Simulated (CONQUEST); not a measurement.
**Ge: 7 runs along one coordinate**

System: Ge (Fd-3m, 4 atoms in the cell).
Method: Kohn-Sham DFT of a periodic cell, PBEsol, PseudoDojo NC PBEsol, no spin polarisation (CONQUEST 1.3).

The 7 runs differ only in the geometry, by an even scaling of the cell at fixed fractional positions. The structure derives from an entry of the Crystallography Open Database.

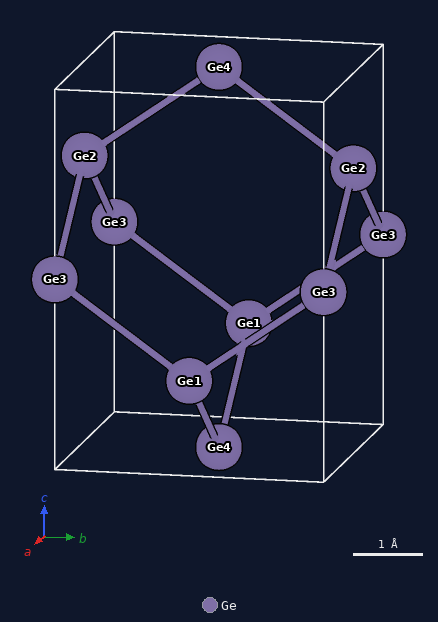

Figure 1. The structure of run 4 (ball-and-stick view of the cell of the calculation, seen slightly off an axis; atoms are numbered from 1 in the order of the input). An atom can appear more than once, as a periodic image.

**Input of run 4**
```
IO.Title Ge
IO.Coordinates coords.dat
IO.FractionalAtomicCoords T
IO.Iprint 2
IO.Iprint_init 1
General.NumberOfSpecies 1
General.PseudopotentialType hamann
AtomMove.TypeOfRun static
AtomMove.FullStress T
Grid.PointsAlongX 40
Grid.PointsAlongY 40
Grid.PointsAlongZ 60
DM.SolutionMethod diagon
Diag.MPMesh T
Diag.GammaCentred T
Diag.MPMeshX 7
Diag.MPMeshY 7
Diag.MPMeshZ 5
Diag.kT 0.00183747
minE.SCTolerance 1e-6
SC.MaxIters 100
IO.AtomChargeOutput T
%block ChemicalSpeciesLabel
1 72.610 Ge
%endblock
```

Command:
```bash
OMP_NUM_THREADS=1 Conquest
```

Lattice vectors (Å) and fractional positions of run 4:
```
   4.000683    0.000000    0.000000
   0.000000    4.000683    0.000000
   0.000000    0.000000    5.657820
Ge  0.000000  0.500000  0.250000
Ge  0.500000  0.000000  0.750000
Ge  0.000000  0.000000  0.500000
Ge  0.500000  0.500000  0.000000
```

Run 3 has the same physical settings and fractional positions; its lattice vectors (Å) are:
```
   3.973832    0.000000    0.000000
   0.000000    3.973832    0.000000
   0.000000    0.000000    5.619847
```

**Results, with one run withheld**

```csv
run,volume per atom (Å³),"free energy per atom, from the lowest run given (meV)",pressure (GPa),gap on the mesh (eV)
1,21.281,31.90,6.39,0.37
2,21.733,16.32,4.35,0.33
3,22.186,?,?,?
4,22.639,1.37,1.19,0.00
5,23.092,0.00,−0.19,0.00
6,23.545,2.28,−1.62,0.00
7,23.997,8.79,−2.79,0.00
```

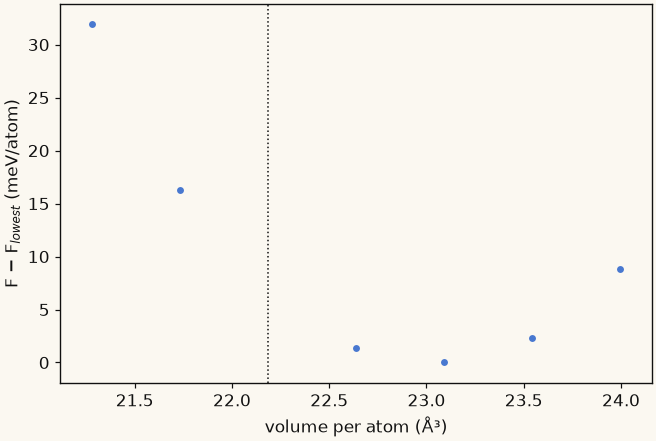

Figure 2. Free energy per atom of the runs given; the dotted line marks run 3.

Estimate the energy of run 3 from the others.

A cubic polynomial in V^(−2/3) (the Birch–Murnaghan form), fitted to the 6 runs given, misses them by at most 0.32 meV per atom. With x = V^(−2/3) − 0.12480 Å⁻², it reads F = 0.82401 + 1680.5 x + 7.3931e+05 x² + 1.0569e+06 x³ (meV per atom). At run 3 it gives 6.48 meV per atom, and the run itself gives 6.66. The slope of the fit gives a pressure −dF/dV of 2.70 GPa there, and the run prints 2.59 GPa. The two needn't agree exactly: the fit is approximate, and the printed stress carries an error of its own. The fit has its minimum at 22.996 Å³ per atom, where V d²F/dV² gives 69.7 GPa: the bulk modulus at this level, since symmetry fixes the shape and the positions. The gap on the mesh lies between 0.00 eV (run 4) and 0.37 eV (run 1); run 3 has 0.17 eV. These are gaps of this functional on this mesh, which can miss the band edges; they aren't the measured gap.

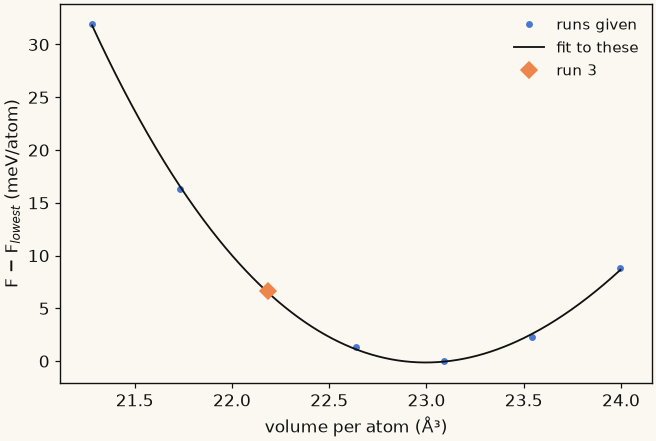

Figure 3. The fit and the withheld run.

**Some lines of the output (run 3)**
```
[...]
          DFT Total Energy                 :      -356.750059843980864 Ha
          Free Energy (E-TS)               :      -356.753981088820751 Ha
          DFT Total Energy                 :      -356.751872278721748 Ha
          Free Energy (E-TS)               :      -356.752225305255820 Ha
          DFT Total Energy                 :      -356.752170128329453 Ha
          Free Energy (E-TS)               :      -356.752218875900951 Ha
          DFT Total Energy                 :      -356.752172469461470 Ha
          Free Energy (E-TS)               :      -356.752218644698530 Ha
          DFT Total Energy                 :      -356.752172711529852 Ha
          Free Energy (E-TS)               :      -356.752218535110217 Ha
          DFT Total Energy                 :      -356.752172595250556 Ha
      | Free Energy as E-TS      =      -356.752218535110217 Ha
      |* DFT total energy        =      -356.752172595250556 Ha
    force: Average pressure:      2.59280978 GPa
```

Notes: With a small basis of atomic orbitals these values can differ much from converged plane-wave results.

Time and hardware: 7 timed runs behind this (PBEsol equation of state) took 28 to 36 s of wall time each (median 30 s), on one thread of AMD EPYC 9R45 (Zen 5). The hosts were shared, so the times are rough.
